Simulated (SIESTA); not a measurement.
## TiNi: 7 runs along one coordinate

System: TiNi (Pm-3m, 2 atoms in the cell).
Method: Kohn-Sham DFT of a periodic cell, PBE, PseudoDojo 0.4 standard, converted to PSML, spin-polarised (SIESTA 5.4.2).

The 7 runs differ only in the geometry, by an even scaling of the cell at fixed fractional positions. The structure derives from a Materials Project entry.

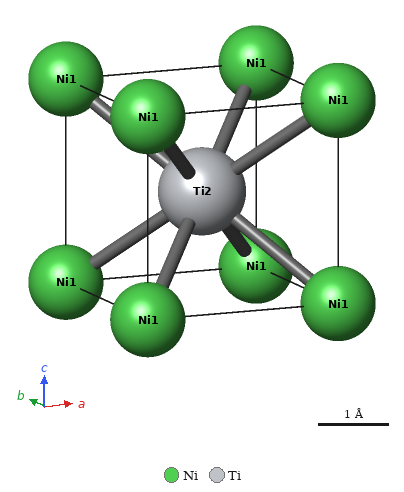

Figure 1. The structure of run 4 (ball-and-stick view of the cell of the calculation, seen slightly off an axis; atoms are numbered from 1 in the order of the input).

**Input of run 4**
```
SystemName                      TiNi
SystemLabel                     TiNi
NumberOfSpecies                 2
NumberOfAtoms                   2
%block ChemicalSpeciesLabel
  1  28 Ni
  2  22 Ti
%endblock ChemicalSpeciesLabel

LatticeConstant                 1.0 Ang
%block LatticeVectors
     2.9880661300     0.0000000000     0.0000000000
     0.0000000000     2.9880661300     0.0000000000
     0.0000000000     0.0000000000     2.9880661300
%endblock LatticeVectors
AtomicCoordinatesFormat         Fractional
%block AtomicCoordinatesAndAtomicSpecies
     0.0000000000     0.0000000000     0.0000000000  1  Ni
     0.5000000000     0.5000000000     0.5000000000  2  Ti
%endblock AtomicCoordinatesAndAtomicSpecies

%block kgrid.MonkhorstPack
    6   0   0  0.0
    0   6   0  0.0
    0   0   6  0.0
%endblock kgrid.MonkhorstPack
XC.Functional                   GGA
XC.Authors                      PBE
PAO.BasisSize                   DZP
PAO.EnergyShift                 0.002 Ry
Mesh.Cutoff                     800 Ry
Spin                            polarized
%block DM.InitSpin
    1   1.000
    2   1.000
%endblock DM.InitSpin
OccupationFunction              FD
ElectronicTemperature           0.05 eV
MaxSCFIterations                200
SCF.MustConverge                false
SCF.Mixer.Method                Pulay
SCF.Mixer.Weight                0.1
SCF.Mixer.History               10
SCF.DM.Tolerance                5.0e-05
SCF.H.Tolerance                 1.0e-03 eV
WriteForces                     true
Charge.Mulliken                 end
```

Command:
```bash
siesta TiNi.fdf > TiNi.out 2>&1
```

Run 3 differs from it as follows:
```diff
-     2.9880661300     0.0000000000     0.0000000000
-     0.0000000000     2.9880661300     0.0000000000
-     0.0000000000     0.0000000000     2.9880661300
+     2.9680113906     0.0000000000     0.0000000000
+     0.0000000000     2.9680113906     0.0000000000
+     0.0000000000     0.0000000000     2.9680113906
```

**Results, with one run withheld**

```tsv
run	volume per atom (Å³)	free energy per atom, from the lowest run given (meV)	pressure (GPa)
1	12.539	48.33	16.07
2	12.806	26.05	10.90
3	13.073	?	?
4	13.340	2.99	3.50
5	13.606	0.00	0.03
6	13.873	2.90	−3.35
7	14.140	10.65	−5.83
```

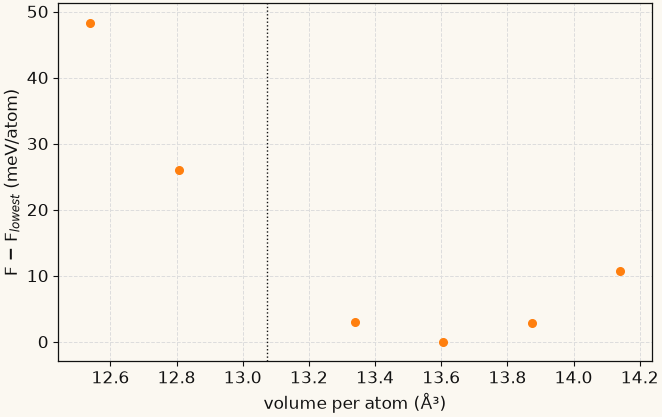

Figure 2. Free energy per atom of the runs given; the dotted line marks run 3.

Estimate the energy of run 3 from the others.

A cubic polynomial in V^(−2/3) (the Birch–Murnaghan form), fitted to the 6 runs given, misses them by at most 0.24 meV per atom. With x = V^(−2/3) − 0.17757 Å⁻², it reads F = 2.2761 + 2074.8 x + 5.0792e+05 x² − 3.8403e+05 x³ (meV per atom). At run 3 it gives 11.23 meV per atom, and the run itself gives 11.52. The slope of the fit gives a pressure −dF/dV of 6.97 GPa there, and the run prints 6.79 GPa. The two needn't agree exactly: the fit is approximate, and the printed stress carries an error of its own. The fit has its minimum at 13.598 Å³ per atom, where V d²F/dV² gives 165 GPa: the bulk modulus at this level, since symmetry fixes the shape and the positions.

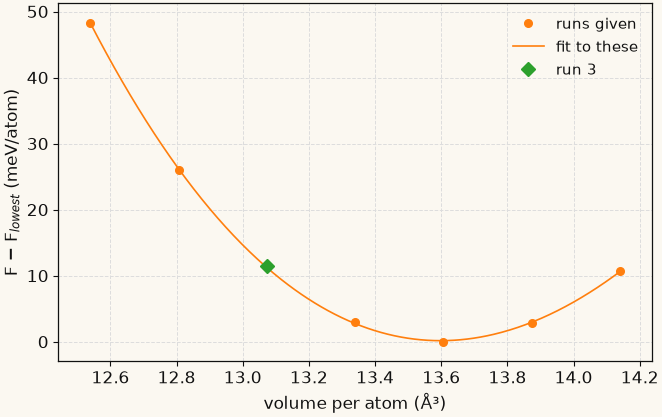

Figure 3. The fit and the withheld run.

**Some lines of the output (run 3)**
```
[...]
outcell: Cell volume (Ang**3)        :     26.1455
stepf: Fermi-Dirac step function
siesta: Etot    =     -6175.120463
siesta: FreeEng =     -6175.146863
        iscf     Eharris(eV)        E_KS(eV)     FreeEng(eV)     dDmax    Ef(eV) dHmax(eV)
siesta: E_KS(eV) =            -6181.0493
siesta: E_KS - E_eggbox =     -6181.0493
siesta: Etot    =     -6181.049270
siesta: FreeEng =     -6181.075311
siesta:         Fermi =      -6.634686
siesta: Cell volume =         26.145484 Ang**3
    Orbital volume contribution        =           2.553835 eV
```

Notes: Points of doubt noted for this run: mulliken charges of long orbitals. With a small basis of atomic orbitals these values can differ much from converged plane-wave results.

Run times: 7 timed runs behind this (PBE single point; inputs of 2 atoms) took 2.9 to 3.9 min of wall time each (median 3.2 min), on one thread of Arm Neoverse V1. Launch command of the longest: `siesta < TiNi.fdf > TiNi.out 2>&1`. The hosts were shared with other jobs, which can slow a run.
